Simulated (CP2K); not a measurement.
**PbS: 6 runs along one coordinate**

System: PbS (P-6m2, 2 atoms in the cell).
Method: Kohn-Sham DFT of a periodic cell, PBE, GTH-PBE with UZH-TZVP basis, no spin polarisation (CP2K 2026.2).

The 6 runs differ only in the geometry, by an even scaling of the cell at fixed fractional positions. The structure derives from a Materials Project entry.

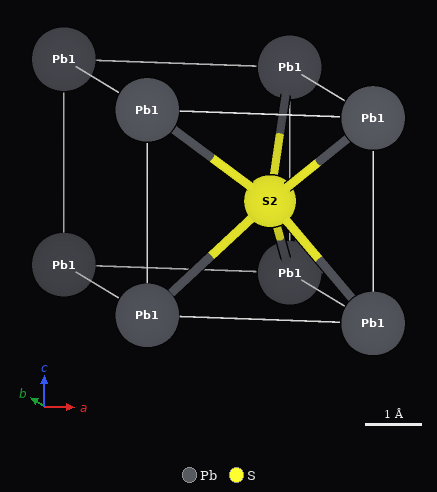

Figure 1. The structure of run 4 (ball-and-stick view of the cell of the calculation, seen slightly off an axis; atoms are numbered from 1 in the order of the input).

**Input of run 4**
```
&GLOBAL
  PROJECT pbs_eos
  RUN_TYPE ENERGY_FORCE
  PRINT_LEVEL LOW
&END GLOBAL
&FORCE_EVAL
  METHOD QS
  STRESS_TENSOR ANALYTICAL
  &DFT
    BASIS_SET_FILE_NAME BASIS_MOLOPT_UZH
    POTENTIAL_FILE_NAME POTENTIAL_UZH
    WFN_RESTART_FILE_NAME previous-RESTART.kp
    &MGRID
      CUTOFF 450
      REL_CUTOFF 60
      NGRIDS 4
    &END MGRID
    &QS
      METHOD GPW
      EPS_DEFAULT 1.0E-10
    &END QS
    &KPOINTS
      SCHEME MONKHORST-PACK 8 8 7
      GAMMA_CENTERED T
      SYMMETRY T
      SYMMETRY_BACKEND SPGLIB
    &END KPOINTS
    &SCF
      SCF_GUESS RESTART
      EPS_SCF 1.0E-6
      MAX_SCF 100
      ADDED_MOS 10
      CHOLESKY OFF
      EPS_EIGVAL 1.0E-7
      &DIAGONALIZATION ON
        ALGORITHM STANDARD
      &END DIAGONALIZATION
      &MIXING ON
        METHOD BROYDEN_MIXING
        ALPHA 0.4
        BETA 1.5
        NBUFFER 8
      &END MIXING
      &SMEAR ON
        METHOD FERMI_DIRAC
        ELECTRONIC_TEMPERATURE [K] 580.226
      &END SMEAR
    &END SCF
    &XC
      &XC_FUNCTIONAL PBE
      &END XC_FUNCTIONAL
    &END XC
    &PRINT
      &KPOINTS ON
      &END KPOINTS
      &MULLIKEN ON
      &END MULLIKEN
      &MO ON
        ENERGIES T
        OCCUPATION_NUMBERS T
        &EACH
          QS_SCF 0
        &END EACH
        ADD_LAST NUMERIC
      &END MO
    &END PRINT
  &END DFT
  &SUBSYS
    &CELL
      ABC 4.1167825667 4.1167825667 3.8132549298
      ALPHA_BETA_GAMMA 90.0000000000 90.0000000000 119.9999999995
      PERIODIC XYZ
    &END CELL
    &COORD
      SCALED
      Pb  0.0000000000 0.0000000000 0.0000000000
      S   0.6666666667 0.3333333333 0.5000000000
    &END COORD
    &KIND Pb
      BASIS_SET TZVP-MOLOPT-PBE-GTH-q4
      POTENTIAL GTH-PBE-q4
    &END KIND
    &KIND S
      BASIS_SET TZVP-MOLOPT-PBE-GTH-q6
      POTENTIAL GTH-PBE-q6
    &END KIND
    &PRINT
      &ATOMIC_COORDINATES ON
      &END ATOMIC_COORDINATES
      &CELL ON
      &END CELL
    &END PRINT
  &END SUBSYS
  &PRINT
    &FORCES ON
    &END FORCES
    &STRESS_TENSOR ON
    &END STRESS_TENSOR
  &END PRINT
&END FORCE_EVAL
```

Command:
```bash
OMP_NUM_THREADS=1 cp2k.psmp -i pbs_eos.inp -o pbs_eos.out
```

Lattice vectors (Å) and fractional positions of run 4:
```
   4.116783    0.000000    0.000000
  -2.058391    3.565238    0.000000
   0.000000    0.000000    3.813255
Pb  0.000000  0.000000  0.000000
S   0.666667  0.333333  0.500000
```

Run 5 has the same physical settings and fractional positions; its lattice vectors (Å) are:
```
   4.143516    0.000000    0.000000
  -2.071758    3.588390    0.000000
   0.000000    0.000000    3.838017
```

**Results, with one run withheld**

| run | volume per atom (Å³) | free energy per atom, from the lowest run given (meV) | pressure (GPa) | gap on the mesh (eV) |
| --- | --- | --- | --- | --- |
| 1 | 25.789 | 26.69 | 4.41 | 0.00 |
| 2 | 26.338 | 13.94 | 3.06 | 0.00 |
| 3 | 26.887 | 5.57 | 1.86 | 0.00 |
| 4 | 27.984 | 0.00 | −0.18 | 0.16 |
| 5 | 28.533 | ? | ? | ? |
| 6 | 29.082 | 7.33 | −1.91 | 0.31 |

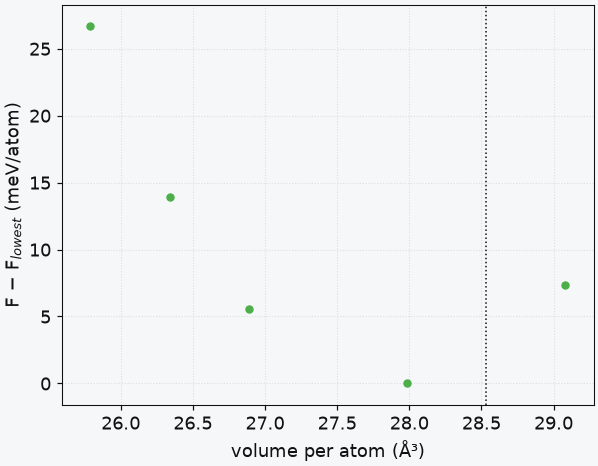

Figure 2. Free energy per atom of the runs given; the dotted line marks run 5.

What should run 5 give?

A cubic polynomial in V^(−2/3) (the Birch–Murnaghan form), fitted to the 5 runs given, misses them by at most 0.03 meV per atom. With x = V^(−2/3) − 0.11064 Å⁻², it reads F = 2.7231 + 2980.8 x + 7.9867e+05 x² − 4.054e+05 x³ (meV per atom). At run 5 it gives 2.21 meV per atom, and the run itself gives 2.18. The slope of the fit gives a pressure −dF/dV of −1.08 GPa there, and the run prints −1.08 GPa. The fit has its minimum at 27.874 Å³ per atom, where V d²F/dV² gives 48.4 GPa. Cell shape and fractional positions are held, so this is the stiffness under even scaling; the relaxed bulk modulus wasn't computed. The gap on the mesh lies between 0.00 eV (run 1) and 0.31 eV (run 6); run 5 has 0.24 eV. These are gaps of this functional on this mesh, which can miss the band edges; they aren't the measured gap.

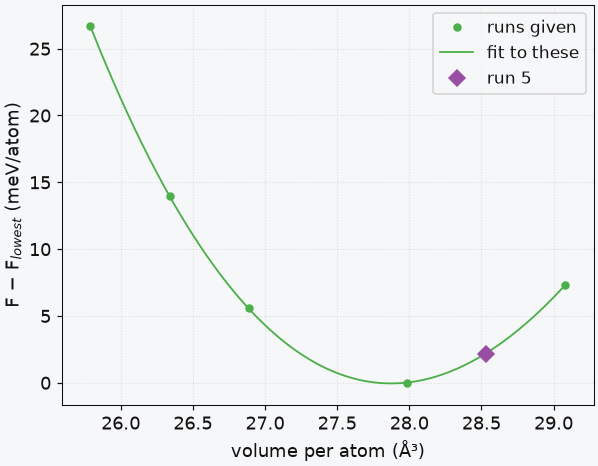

Figure 3. The fit and the withheld run.

**Some lines of the output (run 5)**
```
[...]
 CELL| Volume [angstrom^3]:                                            57.065746
 CELL_REF| Volume [angstrom^3]:                                        57.065746
                        Smear method:                                FERMI_DIRAC
  Step     Update method      Time    Convergence         Total energy    Change
  Fermi energy:                                                 0.12582839686447
  Total energy:                                               -13.77940769629172
  Total energy (extrapolated to T->0):                        -13.77938712374630
 MO| E(Fermi):            0.125828 a.u.          3.423965 eV
 MO| Band gap:            0.090603 a.u.          2.465445 eV
 MO| Band gap:            0.133795 a.u.          3.640738 eV
 MO| Band gap:            0.129862 a.u.          3.533718 eV
```

Notes: Spin–orbit coupling is left out, which matters for Pb.

Cost: 6 timed runs behind this (PBE single point; inputs of 2 atoms) took 8.2 to 15 s of wall time each (median 13 s), on one thread of Arm Neoverse V1. The hosts were shared, so the times are rough.
